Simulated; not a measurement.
System: SnO₂, space group R-3m (No. 166).

Starting cell:
```yaml
crystal:
  lattice:
    - [0.00000, 3.70617, 4.35495]
    - [-3.20964, -1.85309, 4.35495]
    - [3.20964, -1.85309, 4.35495]
  atoms:
    - { symbol: Sn, position: [0.50000, 0.50000, 0.50000] }
    - { symbol: Sn, position: [0.50000, 0.00000, 0.00000] }
    - { symbol: Sn, position: [0.00000, 0.00000, 0.50000] }
    - { symbol: Sn, position: [0.00000, 0.50000, 0.00000] }
    - { symbol: O, position: [0.24125, 0.24125, 0.24125] }
    - { symbol: O, position: [0.24125, 0.74125, 0.74125] }
    - { symbol: O, position: [0.74125, 0.74125, 0.24125] }
    - { symbol: O, position: [0.74125, 0.24125, 0.74125] }
    - { symbol: O, position: [0.75875, 0.75875, 0.75875] }
    - { symbol: O, position: [0.75875, 0.25875, 0.25875] }
    - { symbol: O, position: [0.25875, 0.25875, 0.75875] }
    - { symbol: O, position: [0.25875, 0.75875, 0.25875] }
```

Computed with an electronic-structure code: one atom of a crystal moved along a line, all else fixed, by plane-wave density functional theory with PAW datasets, free energies less that of the undisturbed cell, pressure positive in compression; scalar-relativistic. Level: r2SCAN, no spin polarisation.

```
       setting                              value
   wave cutoff                             500 eV
        k mesh                              6×6×6
   occupations                           Gaussian
smearing width                            0.05 eV
       k shift             (0, 0, 0) (mesh steps)
         start                            relaxed
    moved atom                                  5
     direction  (0, 0, 1) (Cartesian unit vector)
```

What does the calculation give for the energy change, force along the direction (sum over moved atoms) and pressure against displacement? The displacement takes the values −0.2000, −0.1333, −0.0667, 0.0000, 0.0667, 0.1333, 0.2000 Å.

The energy rises on both sides of the starting structure, which is therefore the lowest of these points. The energy change is 0.2434 eV/cell at displacement −0.2000 Å and 0.2297 eV/cell at 0.2000 Å; the lowest computed point is at displacement 0.0000 Å (0.0000 eV/cell). The force along the direction (sum over moved atoms) falls from 2.44 eV/Å at displacement −0.2000 Å to −2.24 eV/Å at 0.2000 Å, and changes sign near 0.000 Å. The pressure falls from 2.771 GPa at displacement −0.2000 Å to −1.970 GPa at 0.2000 Å, and changes sign near 0.002 Å.

```tsv
displacement (Å)	energy change (eV/cell)	force along the direction (sum over moved atoms) (eV/Å)	pressure (GPa)
-0.2000	0.2434	2.44	2.771
-0.1333	0.1079	1.62	1.774
-0.0667	0.0269	0.81	0.855
0.0000	0.0000	0.00	0.017
0.0667	0.0262	-0.78	-0.734
0.1333	0.1035	-1.53	-1.397
0.2000	0.2297	-2.24	-1.970
```

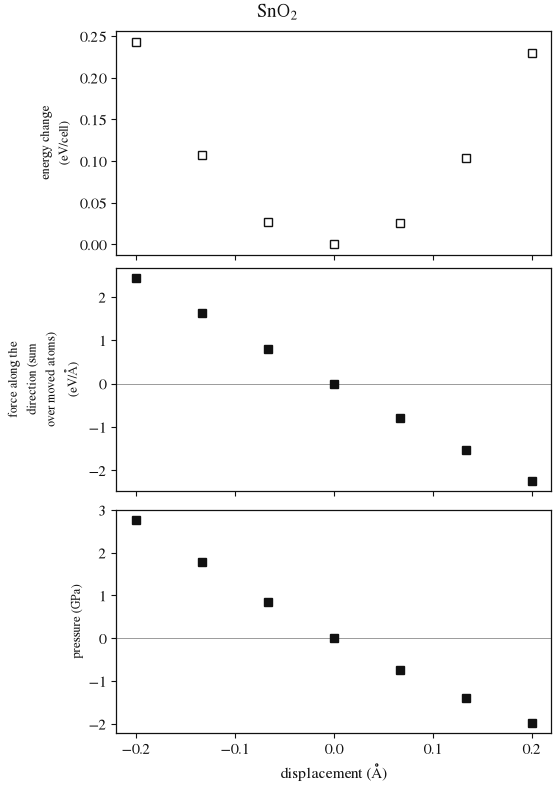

Cost: 7 of the runs behind this (r2SCAN single point; inputs of 12 atoms) needed 39 to 69 s of wall time each (median 60 s), on one thread of Arm Neoverse V1. Launch command: `dft run input.yaml --threads 1 --pin off --max-ram 2560MiB --backend cpu --events-out ev --progress --plain --runs-dir out`. The hosts were shared, so the times are rough. The program was a development build.
